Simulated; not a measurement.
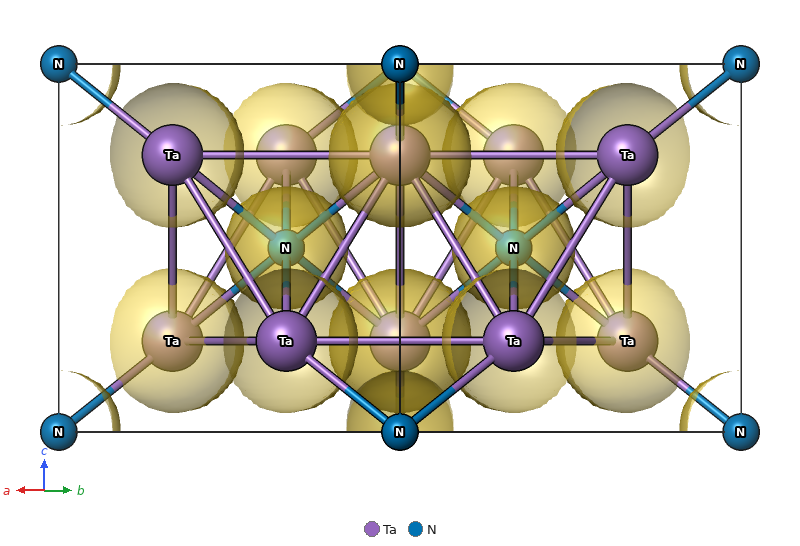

Ta$_{2}$N. Isosurface of the valence charge density (pseudo) at 0.8 e/Å³ (yellow), seen along [110]. Sticks mark near contacts.

Space group P-31m; a cell that goes back to a database of computed crystals (as listed there, or changed since), not necessarily the ambient phase; computed without spin polarisation.

Method: DFT LDA, scalar-relativistic, plane waves, PAW.

The density is the valence pseudo-density of a PAW calculation; it isn't the true density close to the nuclei.

The calculation's input:

```
crystal:
  lattice:
    - [5.3145177936, 0.0, 0.0]
    - [-2.6572588968, 4.6025074181, 0.0]
    - [0.0, 0.0, 4.9583724952]
  atoms:
    - { symbol: Ta, position: [0.6671217616, 0.6671217616, 0.7528586985] }
    - { symbol: Ta, position: [0.0, 0.3328782384, 0.7528586985] }
    - { symbol: Ta, position: [0.3328782384, 0.0, 0.7528586985] }
    - { symbol: Ta, position: [0.3328782384, 0.3328782384, 0.2471413015] }
    - { symbol: Ta, position: [0.0, 0.6671217616, 0.2471413015] }
    - { symbol: Ta, position: [0.6671217616, 0.0, 0.2471413015] }
    - { symbol: "N", position: [0.6666666667, 0.3333333333, 0.5] }
    - { symbol: "N", position: [0.3333333333, 0.6666666667, 0.5] }
    - { symbol: "N", position: [0.0, 0.0, 0.0] }
basis:
  ecutwfc: 420
kpoints:
  mp_grid: { grid: [12, 12, 8] }
hamiltonian:
  xc: lda
scf:
  occupations: { method: fermi_dirac, width: 0.15 }
output:
  forces: true
  stress: true
  eigenvalues: true
  write_density: true
  write_potential: true
  elf: true
  volumetric_format: npy
relax:
  adjacent_minimum: "off"
  f_tol: 0.001
  max_steps: 60
  cell: { stress_tol: 0.01 }
```

Command:

```sh
dft run input.yaml --threads 2 --pin off --max-ram 7168MiB --backend cpu --events-out ev --progress --plain --runs-dir out
```

Below, planes, directions and counts refer to the conventional cell (a = 5.23 Å, b = 5.23 Å, c = 4.89 Å, α = 90.00°, β = 90.00°, γ = 120.00°).

The fields are those of the relaxed geometry.

How is the density connected at this value?

Answer. At this value the density breaks into separate islands; it holds about 65 % of the electrons treated as valence (semicore included). It bridges none of the near contacts. It is pinched off along the shortest Ta–N (2.12 Å), Ta–Ta (2.98 Å) and Ta–Ta (3.02 Å) contacts. On the grid the lowest density along these lines, outside the cores, is 0.66 e/Å³ (Ta–N, 2.12 Å), 0.26 e/Å³ (Ta–Ta, 2.98 Å) and 0.26 e/Å³ (Ta–Ta, 3.02 Å).

Metal or insulator at this level of theory?

Answer. It has no gap at the Fermi level in this calculation; for some compounds with open d or f shells that is a failure of the functional, or of the magnetic order tried, and not a property.

A run of the LDA cell relaxation behind this (9 atoms in its input) took 6.2 min on 2 threads of Intel Xeon Platinum 8259CL (Skylake/Cascade Lake), with a peak memory of 0.96 GiB. The host was shared, so the time is rough. The program was a development build.
